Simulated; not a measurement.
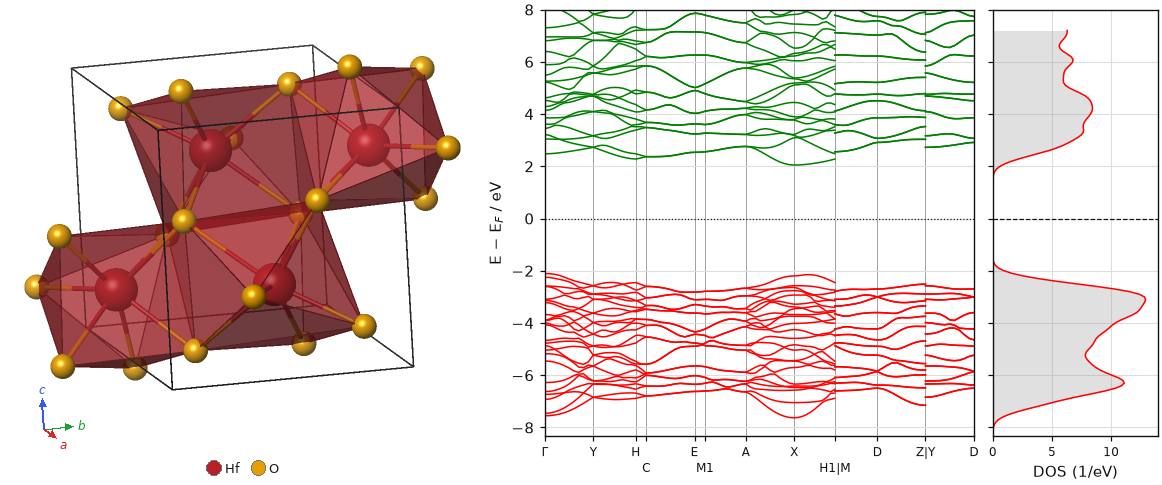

Band structure and density of states, beside the structure. Energies are counted from the Fermi level. The DOS curve is built from the levels of the k mesh with Gaussians 0.55 eV wide, which also blur the band edges; ripples of that width can come from the mesh.

System: monoclinic HfO₂, space group P2_1/c (No. 14), 12 atoms in the cell.

```
Hf O
1.0
     5.11800    0.00000    0.00000
     0.00000    5.18570    0.00000
    -0.85866    0.00000    5.21387
Hf O
4 8
Direct
  0.27550 0.46030 0.70800
  0.72450 0.96030 0.79200
  0.72450 0.53970 0.29200
  0.27550 0.03970 0.20800
  0.07420 0.16840 0.84670
  0.92580 0.66840 0.65330
  0.92580 0.83160 0.15330
  0.07420 0.33160 0.34670
  0.44870 0.74190 0.98010
  0.55130 0.24190 0.51990
  0.55130 0.25810 0.01990
  0.44870 0.75810 0.48010
```

PBE, built-in PAW, no spin polarisation, no spin-orbit coupling, 5×5×5 k mesh, 420 eV cutoff, Fermi-Dirac smearing of 0.05 eV.

Question: What does the band structure say about the gap?

Answer: An insulator. The gap along this path is 4.15 eV and indirect, from the valence-band top at Γ to the conduction-band bottom at X; the smallest direct gap is 4.22 eV, between X and H1. At X the top valence band lies only 0.09 eV lower.

Question: What are the direct gaps at D, H and A?

Answer: The direct gaps are 5.61 eV at D, 4.73 eV at H and 5.43 eV at A.

Question: How much do the top valence band and the lowest conduction band disperse along the path?

Answer: The top valence band spans 0.7 eV and the lowest conduction band 1.0 eV.

Question: How many bands meet at the valence-band top?

Answer: The top valence level at Γ is a single band, not degenerate (spin aside). The next level lies only 0.14 eV lower.

Spin-orbit coupling is left out, which matters for Hf. LDA, GGA and most meta-GGA functionals understate gaps. The cell is at 6 GPa in this functional. In reduced coordinates of the cell that was run, Y is (0, 0, 0.5), H is (−0.433, 0, 0.573), C is (−0.5, 0, 0.5), E is (−0.5, 0.5, 0.5), M1 is (−0.567, 0.5, 0.427), A is (−0.5, 0.5, 0), X is (−0.5, 0, 0), H1 is (−0.567, 0, 0.427), M is (−0.433, 0.5, 0.573), D is (0, 0.5, 0.5) and Z is (0, 0.5, 0).

Run time: the PBE band structure behind this (12 atoms in its input) needed 47 s of wall time on 4 threads of Intel Xeon at 2.5 GHz (Skylake/Cascade Lake), with a peak memory of 1.3 GiB. Command: `dft run input.yaml --threads 4 --pin off --max-ram 11264MiB --backend cpu --events-out ev --progress --plain --runs-dir out`. The host was shared, and the program was a development build.
